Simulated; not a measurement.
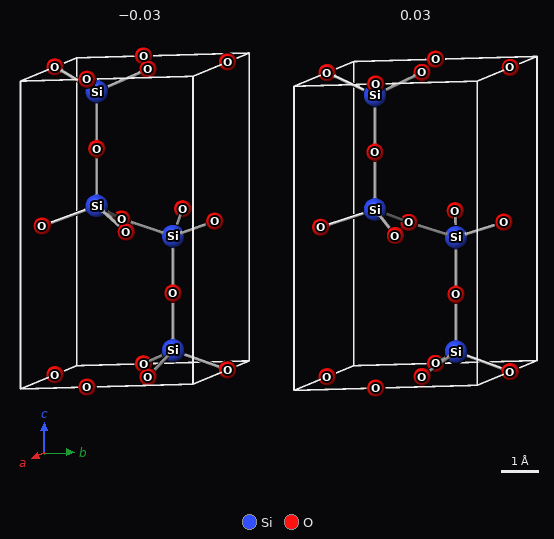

A crystal of SiO2 (set up in P6_322), under biaxial strain in the a–b plane (c and atoms relaxed), with energies (extrapolated to zero smearing) counted from the relaxed crystal, which is the row at zero. The picture shows the first and the last member. A ball-and-stick model of the cell of the calculation, seen slightly off an axis.

Computed with an electronic-structure code: DFT LDA, scalar-relativistic, plane waves, PAW. Set-up: plane-wave cutoff 420 eV; k-point mesh 6 × 6 × 4; occupations gaussian; smearing width 0.02 eV; no spin polarisation; force threshold 0.008 eV/Å.

```tsv
strain	energy (meV/atom)	a (Å)	c (Å)	band gap (eV)
−0.03	4.44	4.865	8.594	5.46
−0.015	0.97	4.940	8.565	5.44
0.0	0.00	5.015	8.539	5.41
0.015	?	?	?	?
0.03	4.33	5.165	8.490	5.34
```

Estimate the missing row from the others, and compare with the calculation.

A parabola through three neighbouring rows (−0.015, 0.0, 0.03) gives, with Lagrange weights, (−0.3333)(0.97) + (1.0000)(0.00) + (0.3333)(4.33) = 1.12 meV/atom. The calculation gives 1.14 meV/atom (a = 5.090 Å, c = 8.514 Å). The estimate is 0.02 meV/atom too low. For the gap a parabola through the rows −0.015, 0.0, 0.03 gives 5.38 eV, and the calculation 5.38 eV (semilocal gaps, lower than measured ones as a rule).

The whole series:

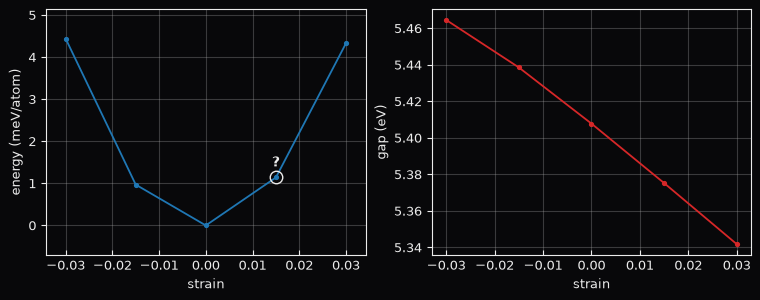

Whether another phase lies lower wasn't checked.

Wall-clock times with 12 atoms in the input, where recorded: LDA single point, 7 s on 2 threads of Arm Neoverse V1; LDA cell relaxation (4 runs), 41 to 46 s each on 2 threads of virtual AMD Turin (Zen 5). Launch command: `dft run input.yaml --threads 2 --pin off --max-ram 5120MiB --backend cpu --events-out ev --progress --plain --runs-dir out`. This isn't a like-for-like benchmark. The hosts were shared with other jobs. The program was a development build.
